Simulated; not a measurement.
Run report: Rh, geometry relaxation (part 1 of 2)

The run: geometry relaxation of Rh (slab, 12 atoms in the cell). Method and program: DFT PBE+D3(BJ), scalar-relativistic, plane waves, PAW, no spin polarisation.

The structure derives from an entry of the Crystallography Open Database. The input holds or restrains some coordinates. Figures and captions count atoms from 1; the log counts them from 0 in places.

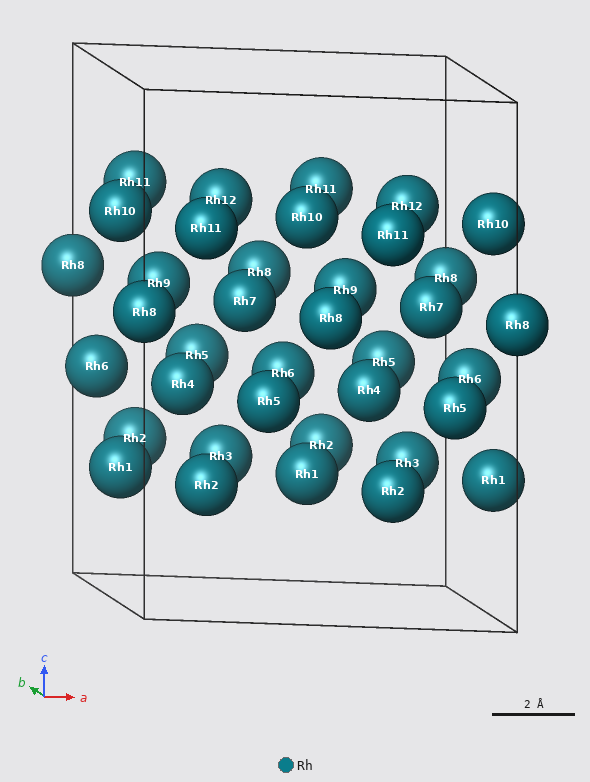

Fig. 1: The structure as given in the input (spheres-only view of the 2 × 1 repeat of the cell, with the vacuum cut short, seen slightly off an axis; atoms are numbered from 1 in the order of the input). An atom can appear more than once, as a periodic image.

Results in brief:

| quantity | value |
| --- | --- |
| outcome | converged under the restraints of the input |
| electrons treated | 204 |
| free energy | −76835.6900 eV |
| work function, top face | 5.12 eV |
| work function, bottom face | 5.12 eV |
| Fermi energy | 5.208 eV |
| gap on the k-point mesh | none (metallic) |
| final volume | 440.59 Å³ |
| work function (upper face) | 5.12 eV |
| largest force (length of the vector) at the end, held atoms and coordinates included | 0.136 eV/Å |
| hardware | 4 threads of Intel Xeon @ 2.70GHz, 189 GiB of memory available, shared host |
| wall time | 64 s (CPU time 4 min) |
| peak memory | 1.4 GiB |

Input:
```yaml
crystal:
  lattice:
    - [4.6459122621, 0.0, 0.0]
    - [-2.322956131, 4.0234780427, 0.0]
    - [0.0, 0.0, 23.5703121307]
  atoms:
    - { symbol: Rh, position: [0.0, 0.3333333333, 0.3606231412] }
    - { symbol: Rh, position: [0.3333333333, 0.0, 0.3606231412] }
    - { symbol: Rh, position: [0.6666666667, 0.6666666667, 0.3606231412] }
    - { symbol: Rh, position: [0.3333333333, 0.3333333333, 0.4535410471] }
    - { symbol: Rh, position: [0.6666666667, 0.0, 0.4535410471] }
    - { symbol: Rh, position: [0.0, 0.6666666667, 0.4535410471] }
    - { symbol: Rh, position: [0.6666666667, 0.3333333333, 0.5464589529] }
    - { symbol: Rh, position: [0.0, 0.0, 0.5464589529] }
    - { symbol: Rh, position: [0.3333333333, 0.6666666667, 0.5464589529] }
    - { symbol: Rh, position: [0.0, 0.3333333333, 0.6393768588] }
    - { symbol: Rh, position: [0.3333333333, 0.0, 0.6393768588] }
    - { symbol: Rh, position: [0.6666666667, 0.6666666667, 0.6393768588] }
basis:
  ecutwfc: 420
kpoints:
  mp_grid: { grid: [6, 6, 1] }
hamiltonian:
  xc: pbe
  dispersion: d3bj
scf:
  occupations: { method: gaussian, width: 0.1 }
output:
  forces: true
  eigenvalues: true
  write_density: true
  write_potential: true
  elf: true
  volumetric_format: npy
relax:
  adjacent_minimum: "off"
  f_tol: 0.03
  max_steps: 70
  constraints: [{ sites: [0, 1, 2, 3, 4, 5] }]
efield:
  axis: 3
  dipole_correction: true
```

Launched with:
```bash
dft run input.yaml --threads 4 --pin off --max-ram 10240MiB --backend cpu --events-out ev --progress --plain --runs-dir out
```

What the program printed:
```
Engine: dft, x86_64-unknown-linux-gnu
Pseudopotentials: kind: paw
Pseudopotential: Rh, paw, valence charge 17, recommended cutoff 420 eV (normal), Rh.paw
Functional definition: PBE
  parameter kappa = 0.804
  parameter beta = 0.06672455060314922
  exchange = pbe_x(kappa = kappa, mu = beta*pi^2/3)
  correlation = pbe_c(beta = beta)
Crystal: 12 atoms, lattice volume = 440.593 Å³
Basis set: ecut = 420 eV, 8629 PW (Γ), exchange–correlation on 64×64×320 points (8 copies of the dense FFT grid, shifted against one another)
Bands: 123, of which v1, the nominal top of the filled ones, is band 102 counted from 1 (101 counted from 0)
Symmetry: 18 space group operations
k-points: 7 of 36 (time reversal used)
Non-local potential: Rh, projectors of the file, l = 0: 3, l = 1: 2, l = 2: 2, l = 3: 1
PAW form: soft (Blöchl's): semilocal exchange-correlation on the pseudo side does not see the compensation charge
PAW one-centre angular grid: Rh, 590 points (default); XC on 64 Gauss nodes
Initial density: superposition of atomic densities (neutral atoms: chi_scale 0, normalization atom), corrected by the library's trained network
Initial wavefunctions: pseudopotential atomic-orbital guess
Functional: x = pbe(κ = 0.804, μ = 0.2195149727645171), c = pbe(β = 0.06672455060314922)
SCF iter   1: F=—  HF=-76835.661363 eV  |F-HF|=—  |Δ(HF+E_count)|=         —  Δρ=4.06e-3  dr2=1.18e-1  ethr=1.77e-3  p=0.000 e·Å  D=4.40e-14 V/Å  ΔV_dip=-0.00 eV  dr2_dipole=9.10e-7  V_vac-E_F(+/−)=4.96/4.96 eV  ⟨swp⟩=8.0  Hψ=3929  notcnv=0  defer=13
efield: sawtooth ramp at fractional position 0.9500 (placed from the atoms, in the widest stretch of the axis that holds none; the zero of the levels goes with the place), width 0.1000; the density the first Hamiltonian is built on has a dipole p = 0.000 e·Å; the dipole correction subtracts the counter field D = 4.40e-14 V/Å, which shifts the + side's vacuum level by -0.00 eV against the − side's; the planar-averaged density in the ramp window peaks in size at 3.0e-5 e/Å³
preconditioner: auto → LDOS  [metal: Δε(μ)=0.055 eV  Ē_g=5.443 eV  σ=0.100 eV  W_gap=0.30  n_scr=96 (ndim 8)  ℏωp=18.4 eV  f_vac=0.572  D(μ)=19.25/eV (n_scr^D=152)  β→1.0]
SCF iter   2: F=—  HF=-76835.664660 eV  |F-HF|=—  |Δ(HF+E_count)|=   3.30e-3  Δρ=1.33e-3  dr2=7.15e-3  ethr=5.77e-5  p=0.000 e·Å  D=3.48e-5 V/Å  ΔV_dip=-0.00 eV  dr2_dipole=2.40e-6  V_vac-E_F(+/−)=5.13/5.13 eV  ⟨swp⟩=2.0  Hψ=1312  notcnv=0  defer=27
SCF iter   3: F=—  HF=-76835.666709 eV  |F-HF|=—  |Δ(HF+E_count)|=   2.05e-3  Δρ=1.10e-3  dr2=7.90e-3  ethr=3.50e-6  p=0.000 e·Å  D=6.27e-8 V/Å  ΔV_dip=-0.00 eV  dr2_dipole=2.61e-7  V_vac-E_F(+/−)=5.14/5.14 eV  ⟨swp⟩=2.7  Hψ=1805  notcnv=0  defer=27
SCF iter   4: F=—  HF=-76835.664904 eV  |F-HF|=—  |Δ(HF+E_count)|=   1.80e-3  Δρ=2.03e-4  dr2=5.71e-4  ethr=3.50e-6  p=-0.000 e·Å  D=-1.97e-6 V/Å  ΔV_dip=0.00 eV  dr2_dipole=6.93e-8  V_vac-E_F(+/−)=5.14/5.14 eV  ⟨swp⟩=2.3  Hψ=1278  notcnv=0  defer=27
SCF iter   5: F=—  HF=-76835.664794 eV  |F-HF|=—  |Δ(HF+E_count)|=   1.11e-4  Δρ=5.05e-5  dr2=6.19e-6  ethr=2.80e-7  p=0.000 e·Å  D=1.74e-6 V/Å  ΔV_dip=-0.00 eV  dr2_dipole=5.50e-9  V_vac-E_F(+/−)=5.14/5.14 eV  ⟨swp⟩=2.9  Hψ=1507  notcnv=0  defer=27
SCF iter   6: F=-76835.664803 eV  HF=-76835.664803 eV  |F-HF|=5.56e-7  |Δ(HF+E_count)|=   8.89e-6  Δρ=1.38e-5  dr2=1.40e-6  ethr=3.04e-9  p=0.000 e·Å  D=3.48e-8 V/Å  ΔV_dip=-0.00 eV  dr2_dipole=8.99e-10  V_vac-E_F(+/−)=5.14/5.14 eV  ⟨swp⟩=21.6  Hψ=8670  notcnv=0
SCF 1 converged in 6 iterations: F = -76835.664803 eV  dr2 = 1.40e-6
  greatest PAW one-centre occupation: 1.000 electrons in one spin orbital (limit 2), on the Rh atom at site 5 (counted from 0), in its partial waves of l = 0
relax step   1: F+E_penalty+E_count = -76835.66480340 eV  Δ(F+E_penalty+E_count) = +0.000e0 eV  max|allowed force component| = 1.753e-1 eV/Å  Δτ_max = 0.0000 Å  (6 SCF iters, dr2 threshold 2.25e-5 eV, accepted)
Initial density: handed on by an earlier stage of this run
Initial wavefunctions: those handed on with the density
iter 1 solved again at ethr=1.31e-3 eV; its pass at ethr=3.10e-3 eV (dr2=2.66e0 eV) is discarded
SCF iter   1: F=—  HF=-76835.729896 eV  |F-HF|=—  |Δ(HF+E_count)|=         —  Δρ=1.16e-2  dr2=2.51e0  ethr=1.31e-3  p=-0.000 e·Å  D=-3.78e-8 V/Å  ΔV_dip=0.00 eV  dr2_dipole=8.98e-1  V_vac-E_F(+/−)=5.12/5.12 eV  ⟨swp⟩=1.0  Hψ=2869  notcnv=0  defer=56
efield: sawtooth ramp at fractional position 0.9500 (handed on by an earlier solve), width 0.1000; the density the first Hamiltonian is built on has a dipole p = -0.000 e·Å; the dipole correction subtracts the counter field D = -3.78e-8 V/Å, which shifts the + side's vacuum level by +0.00 eV against the − side's; the planar-averaged density in the ramp window peaks in size at 9.6e-6 e/Å³
preconditioner: auto → LDOS  [metal: Δε(μ)=0.059 eV  Ē_g=5.541 eV  σ=0.100 eV  W_gap=0.31  n_scr=96 (ndim 8)  ℏωp=18.4 eV  f_vac=0.577  D(μ)=17.63/eV (n_scr^D=122)  β→1.0]
SCF iter   2: F=—  HF=-76835.700448 eV  |F-HF|=—  |Δ(HF+E_count)|=   2.94e-2  Δρ=6.11e-3  dr2=2.29e-1  ethr=1.23e-3  p=-0.001 e·Å  D=-3.27e-4 V/Å  ΔV_dip=0.01 eV  dr2_dipole=3.97e-2  V_vac-E_F(+/−)=5.15/5.14 eV  ⟨swp⟩=2.0  Hψ=848  notcnv=0  defer=56
SCF iter   3: F=—  HF=-76835.680551 eV  |F-HF|=—  |Δ(HF+E_count)|=   1.99e-2  Δρ=1.55e-3  dr2=1.33e-2  ethr=1.12e-4  p=0.006 e·Å  D=2.40e-3 V/Å  ΔV_dip=-0.06 eV  dr2_dipole=1.92e-3  V_vac-E_F(+/−)=5.06/5.12 eV  ⟨swp⟩=2.1  Hψ=1268  notcnv=0  defer=56
SCF iter   4: F=—  HF=-76835.679546 eV  |F-HF|=—  |Δ(HF+E_count)|=   1.01e-3  Δρ=2.72e-4  dr2=2.78e-4  ethr=6.53e-6  p=0.003 e·Å  D=1.06e-3 V/Å  ΔV_dip=-0.02 eV  dr2_dipole=2.95e-8  V_vac-E_F(+/−)=5.10/5.13 eV  ⟨swp⟩=2.1  Hψ=1181  notcnv=0  defer=56
SCF iter   5: F=—  HF=-76835.680447 eV  |F-HF|=—  |Δ(HF+E_count)|=   9.01e-4  Δρ=9.21e-5  dr2=5.72e-5  ethr=1.36e-7  p=0.002 e·Å  D=7.71e-4 V/Å  ΔV_dip=-0.02 eV  dr2_dipole=1.63e-6  V_vac-E_F(+/−)=5.10/5.12 eV  ⟨swp⟩=3.4  Hψ=1800  notcnv=0  defer=56
SCF iter   6: F=—  HF=-76835.680468 eV  |F-HF|=—  |Δ(HF+E_count)|=   2.11e-5  Δρ=3.47e-5  dr2=6.09e-6  ethr=2.80e-8  p=0.002 e·Å  D=7.72e-4 V/Å  ΔV_dip=-0.02 eV  dr2_dipole=1.33e-7  V_vac-E_F(+/−)=5.10/5.12 eV  ⟨swp⟩=2.0  Hψ=1177  notcnv=0  defer=56
iter 7 did not close the SCF: its close was put off until two iterations running show no level that it waits for move by more than its bar (scf_convergence_deferred on its scf_iter line)
SCF iter   7: F=-76835.680473 eV  HF=-76835.680472 eV  |F-HF|=5.67e-7  |Δ(HF+E_count)|=   4.32e-6  Δρ=1.20e-5  dr2=1.08e-6  ethr=9.41e-10  p=0.002 e·Å  D=7.05e-4 V/Å  ΔV_dip=-0.02 eV  dr2_dipole=8.78e-8  V_vac-E_F(+/−)=5.10/5.12 eV  ⟨swp⟩=21.7  Hψ=8435  notcnv=0
iter 8 did not close the SCF: its close was put off until two iterations running show no level that it waits for move by more than its bar (scf_convergence_deferred on its scf_iter line)
SCF iter   8: F=-76835.680474 eV  HF=-76835.680473 eV  |F-HF|=7.47e-7  |Δ(HF+E_count)|=   6.04e-7  Δρ=5.09e-6  dr2=1.08e-7  ethr=5.29e-10  p=0.002 e·Å  D=6.79e-4 V/Å  ΔV_dip=-0.02 eV  dr2_dipole=1.63e-9  V_vac-E_F(+/−)=5.10/5.12 eV  ⟨swp⟩=12.0  Hψ=7237  notcnv=0
SCF iter   9: F=-76835.680474 eV  HF=-76835.680473 eV  |F-HF|=1.93e-7  |Δ(HF+E_count)|=   6.14e-7  Δρ=1.74e-6  dr2=9.25e-9  ethr=5.27e-11  p=0.002 e·Å  D=6.66e-4 V/Å  ΔV_dip=-0.02 eV  dr2_dipole=4.87e-11  V_vac-E_F(+/−)=5.11/5.12 eV  ⟨swp⟩=11.9  Hψ=6705  notcnv=0
SCF 2 converged in 9 iterations: F = -76835.680474 eV  dr2 = 9.25e-9
  greatest PAW one-centre occupation: 1.000 electrons in one spin orbital (limit 2), on the Rh atom at site 8 (counted from 0), in its partial waves of l = 0
relax step   2: F+E_penalty+E_count = -76835.68047361 eV  Δ(F+E_penalty+E_count) = -1.567e-2 eV  max|allowed force component| = 1.581e-1 eV/Å  Δτ_max = 0.0943 Å  (9 SCF iters, dr2 threshold 1.92e-6 eV, accepted)
SCF iter   1: F=—  HF=-76835.694617 eV  |F-HF|=—  |Δ(HF+E_count)|=         —  Δρ=4.17e-3  dr2=3.02e-1  ethr=1.60e-3  p=0.002 e·Å  D=6.67e-4 V/Å  ΔV_dip=-0.02 eV  dr2_dipole=1.07e-1  V_vac-E_F(+/−)=5.11/5.12 eV  ⟨swp⟩=2.9  Hψ=1289  notcnv=0  defer=64
efield: sawtooth ramp at fractional position 0.9500 (handed on by an earlier solve), width 0.1000; the density the first Hamiltonian is built on has a dipole p = 0.002 e·Å; the dipole correction subtracts the counter field D = 6.67e-4 V/Å, which shifts the + side's vacuum level by -0.02 eV against the − side's; the planar-averaged density in the ramp window peaks in size at 1.7e-6 e/Å³
preconditioner: auto → LDOS  [metal: Δε(μ)=0.021 eV  Ē_g=5.488 eV  σ=0.100 eV  W_gap=0.12  n_scr=96 (ndim 8)  ℏωp=18.4 eV  f_vac=0.576  D(μ)=18.10/eV (n_scr^D=140)  β→1.0]
SCF iter   2: F=—  HF=-76835.691709 eV  |F-HF|=—  |Δ(HF+E_count)|=   2.91e-3  Δρ=1.74e-3  dr2=9.94e-3  ethr=1.48e-4  p=0.002 e·Å  D=7.84e-4 V/Å  ΔV_dip=-0.02 eV  dr2_dipole=6.49e-5  V_vac-E_F(+/−)=5.10/5.12 eV  ⟨swp⟩=1.1  Hψ=1029  notcnv=0  defer=64
SCF iter   3: F=—  HF=-76835.689775 eV  |F-HF|=—  |Δ(HF+E_count)|=   1.93e-3  Δρ=7.12e-4  dr2=4.12e-3  ethr=4.87e-6  p=-0.000 e·Å  D=-4.85e-5 V/Å  ΔV_dip=0.00 eV  dr2_dipole=9.43e-4  V_vac-E_F(+/−)=5.13/5.13 eV  ⟨swp⟩=3.0  Hψ=1617  notcnv=0  defer=64
SCF iter   4: F=—  HF=-76835.689214 eV  |F-HF|=—  |Δ(HF+E_count)|=   5.61e-4  Δρ=1.13e-4  dr2=1.52e-4  ethr=2.02e-6  p=0.001 e·Å  D=3.43e-4 V/Å  ΔV_dip=-0.01 eV  dr2_dipole=1.51e-5  V_vac-E_F(+/−)=5.11/5.12 eV  ⟨swp⟩=2.0  Hψ=1172  notcnv=0  defer=64
SCF iter   5: F=—  HF=-76835.689951 eV  |F-HF|=—  |Δ(HF+E_count)|=   7.37e-4  Δρ=4.28e-5  dr2=1.89e-5  ethr=7.45e-8  p=0.001 e·Å  D=3.68e-4 V/Å  ΔV_dip=-0.01 eV  dr2_dipole=1.42e-6  V_vac-E_F(+/−)=5.12/5.12 eV  ⟨swp⟩=3.4  Hψ=1569  notcnv=0  defer=64
iter 6 did not close the SCF: its close was put off until two iterations running show no level that it waits for move by more than its bar (scf_convergence_deferred on its scf_iter line)
SCF iter   6: F=-76835.689959 eV  HF=-76835.689957 eV  |F-HF|=1.76e-6  |Δ(HF+E_count)|=   6.10e-6  Δρ=1.45e-5  dr2=9.95e-7  ethr=7.66e-10  p=0.001 e·Å  D=3.41e-4 V/Å  ΔV_dip=-0.01 eV  dr2_dipole=3.25e-9  V_vac-E_F(+/−)=5.12/5.12 eV  ⟨swp⟩=20.3  Hψ=8758  notcnv=0
iter 7 did not close the SCF: its close was put off until two iterations running show no level that it waits for move by more than its bar (scf_convergence_deferred on its scf_iter line)
SCF iter   7: F=-76835.689959 eV  HF=-76835.689959 eV  |F-HF|=3.74e-7  |Δ(HF+E_count)|=   1.95e-6  Δρ=5.68e-6  dr2=2.22e-7  ethr=4.88e-10  p=0.001 e·Å  D=3.48e-4 V/Å  ΔV_dip=-0.01 eV  dr2_dipole=1.45e-9  V_vac-E_F(+/−)=5.12/5.12 eV  ⟨swp⟩=14.0  Hψ=7290  notcnv=0
iter 8 did not close the SCF: its close was put off until two iterations running show no level that it waits for move by more than its bar (scf_convergence_deferred on its scf_iter line)
SCF iter   8: F=-76835.689960 eV  HF=-76835.689960 eV  |F-HF|=1.21e-7  |Δ(HF+E_count)|=   4.05e-7  Δρ=1.98e-6  dr2=2.10e-8  ethr=1.09e-10  p=0.001 e·Å  D=3.48e-4 V/Å  ΔV_dip=-0.01 eV  dr2_dipole=3.22e-9  V_vac-E_F(+/−)=5.12/5.12 eV  ⟨swp⟩=11.7  Hψ=6750  notcnv=0
SCF iter   9: F=-76835.689960 eV  HF=-76835.689960 eV  |F-HF|=3.59e-8  |Δ(HF+E_count)|=   1.02e-7  Δρ=5.22e-7  dr2=1.42e-9  ethr=1.03e-11  p=0.001 e·Å  D=3.48e-4 V/Å  ΔV_dip=-0.01 eV  dr2_dipole=1.21e-11  V_vac-E_F(+/−)=5.12/5.12 eV  ⟨swp⟩=10.4  Hψ=5978  notcnv=0
SCF 3 converged in 9 iterations: F = -76835.689960 eV  dr2 = 1.42e-9
relax step   3: F+E_penalty+E_count = -76835.68995964 eV  Δ(F+E_penalty+E_count) = -9.486e-3 eV  max|allowed force component| = 5.061e-3 eV/Å  Δτ_max = 0.0354 Å  (9 SCF iters, dr2 threshold 1.56e-6 eV, accepted)
iter 1 solved again at ethr=8.17e-12 eV; its pass at ethr=3.10e-3 eV (dr2=1.67e-8 eV) is discarded
SCF iter   1: F=—  HF=-76835.689957 eV  |F-HF|=—  |Δ(HF+E_count)|=         —  Δρ=1.17e-6  dr2=1.64e-8  ethr=8.17e-12  p=0.001 e·Å  D=3.48e-4 V/Å  ΔV_dip=-0.01 eV  dr2_dipole=6.21e-9  V_vac-E_F(+/−)=5.12/5.12 eV  ⟨swp⟩=1.0  Hψ=2044  notcnv=0
efield: sawtooth ramp at fractional position 0.9500 (handed on by an earlier solve), width 0.1000; the density the first Hamiltonian is built on has a dipole p = 0.001 e·Å; the dipole correction subtracts the counter field D = 3.48e-4 V/Å, which shifts the + side's vacuum level by -0.01 eV against the − side's; the planar-averaged density in the ramp window peaks in size at 2.8e-6 e/Å³
preconditioner: auto → LDOS  [metal: Δε(μ)=0.020 eV  Ē_g=5.488 eV  σ=0.100 eV  W_gap=0.11  n_scr=96 (ndim 8)  ℏωp=18.4 eV  f_vac=0.576  D(μ)=18.31/eV (n_scr^D=140)  β→1.0]
SCF iter   2: F=-76835.689960 eV  HF=-76835.689960 eV  |F-HF|=1.25e-8  |Δ(HF+E_count)|=   2.34e-6  Δρ=1.37e-6  dr2=1.35e-8  ethr=8.05e-12  p=0.001 e·Å  D=3.49e-4 V/Å  ΔV_dip=-0.01 eV  dr2_dipole=5.28e-9  V_vac-E_F(+/−)=5.12/5.12 eV  ⟨swp⟩=12.7  Hψ=6496  notcnv=0
SCF 4 converged in 2 iterations: F = -76835.689960 eV  dr2 = 1.35e-8
relax step   4: F+E_penalty+E_count = -76835.68995962 eV  Δ(F+E_penalty+E_count) = +1.553e-8 eV  max|allowed force component| = 5.066e-3 eV/Å  Δτ_max = 0.0000 Å  (2 SCF iters, accepted)
```

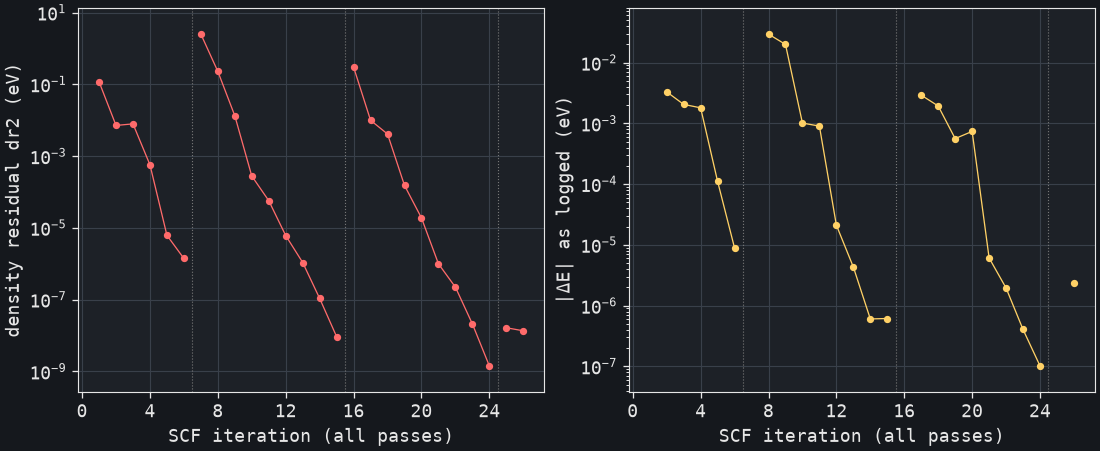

Fig. 2: Convergence of the self-consistent field: density residual dr2 and size of the energy change against the SCF iteration. The dotted lines part the SCF passes of the relaxation: geometry steps, rejected trials and re-solves on a re-selected basis. The passes take 6, 9, 9 and 2 iterations.

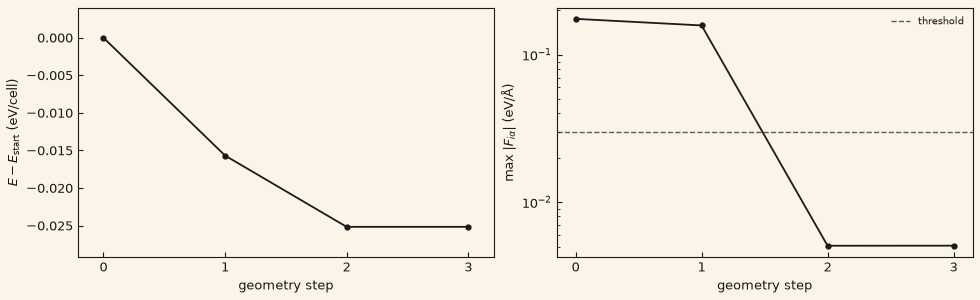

Fig. 3: Progress of the restrained relaxation, step by step (the first geometry is step 0 here and step 1 in the log).

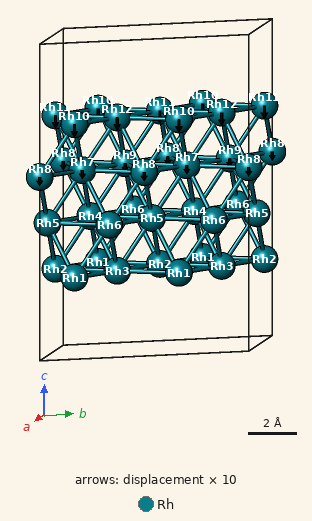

Fig. 4: The starting structure with the displacements as black arrows, magnified 10 times (ball-and-stick view of the 1 × 2 repeat of the cell, with the vacuum cut short, seen slightly off an axis). The largest moves, 0.059 Å, are those of Rh10, Rh11 and Rh12. The cell stays as it was. Distances before and after: Rh4–Rh7 2.682 → 2.649 Å, Rh7–Rh10 2.682 → 2.668 Å. The energy falls by 25.2 meV per cell of the calculation in 3 geometry steps. The largest force component left free by the constraints goes from 0.18 to 0.0051 eV/Å. (Atoms are counted from 1 in the order of the input.)

```
SCF converged after 2 iterations
Free energy (F): -76835.689960 eV
Harris-Foulkes:  -76835.689960 eV  (|F-HF|=1.25e-8)
Internal energy: -76835.598408 eV  (E = F + TS)
E sigma→0 (E₀):  -76835.644184 eV
Entropy (-TS):   -0.091552 eV (-7.629 meV/atom)
Fermi energy:    5.208035 eV
Dipole field:    D = 0.000284 V/Å  (p = 0.000691 e·Å, saw-weighted, corrected)
Work function:   Φ+ = 5.1168 eV   Φ− = 5.1235 eV
Levels:          The Fermi level and band energies are counted from a zero that moves with the ramp; work functions are not
```
